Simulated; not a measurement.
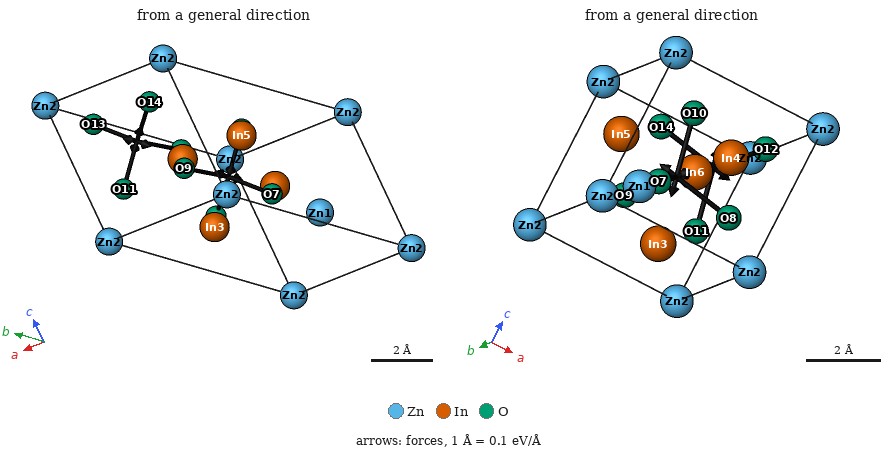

A spheres-only rendering, viewed from two general directions. Thin lines show the simulation cell, with boundary atoms drawn in all their periodic places. The arrows are the computed forces on the atoms.

System: ZnIn₂O₄. The numbers come from DFT, PBE0, plane waves, PAW, using 420 eV cutoff, the zone sampled with 4×4×4 points, no spin polarisation.

Q: Is the structure at a minimum of the energy?

A: No. The atoms still feel forces of up to about 0.21 eV/Å, far above a usual threshold of 0.01 to 0.03 eV/Å.

Origin of the cell: a structure listed in the Materials Project. Earlier steps of the study, as a rule a relaxation of our own, may have changed the cell and positions, so they can lie some per cent off the listed ones. It was run through an electronic-structure code as a DFT input.

Cost: the PBE0 single point behind this (14 atoms in its input) took 1.8 min of wall time on one NVIDIA H100 GPU, with 2 threads of AMD EPYC 7R13 (Zen 3). The host was shared, so the time is rough. The program was a development build.
